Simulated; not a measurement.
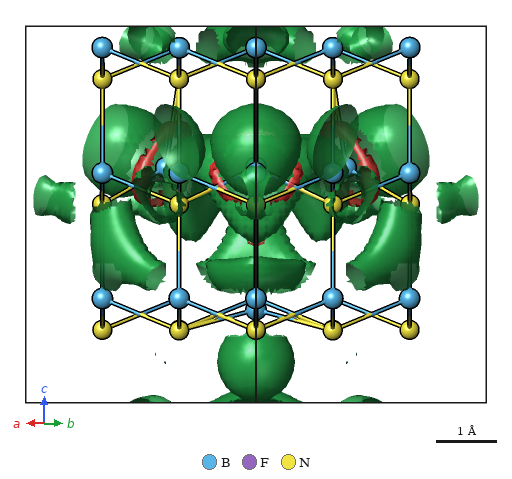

F on a nitrogen site in BN (54-site supercell, charge +1 at the neutral defect's positions). Change of density from the neutral defect, for each electron removed, positive where density is lost: green surfaces at +0.008 and red ones at −0.008 1/Å³, in the supercell (defect at the centre) seen along [110] (the regions close to the nuclei are left out). Cores are masked to 0.7 Å (B), 0.6 Å (F) and 0.6 Å (N).

Host space group F-43m; k mesh 2×2×2, Gaussian smearing of 0.05 eV; spin-polarised; the charge is compensated by a uniform background, with no correction for the cell's size. The host cell comes from a database of computed structures, not from a measurement. Periodic copies of the defect are only 7.7 Å apart, so its states may overlap. The defect started at one place with small seeded moments; other sites and spin states weren't tried.

Level of theory: DFT PBE, scalar-relativistic, plane waves, PAW.

In a PAW calculation such maps are meaningful between the atoms, not at the nuclei.

Does the defect hold the charge?

The map is the change of the whole density, so it holds the host's screening as well as the carrier: about 30 % of it stands above the even share that like atoms far from the site hold, and about 15 % lies on the five atoms within 2.0 Å of the site, out of 54. The largest shares are on the F atom at the site (under 10 %). Shares are sums over atomic cells sized by the Bader volumes. The moment goes from 0.0 to 0.7 μB; a value that isn't whole means levels partly filled, by the smearing or over the k-points. The charged cell has no gap at its Fermi level and the moment changes by less than the charge: the charge is exchanged largely with partly filled bands or levels, so in this small cell it isn't a clean charge state of the defect, whatever the isolated defect does.

Run times: 2.8 min (charged defect), 1.4 s (perfect supercell) and 2.4 min (neutral defect), on 4 threads of Intel(R) Xeon(R) 6975P-C (Granite Rapids) (shared host).
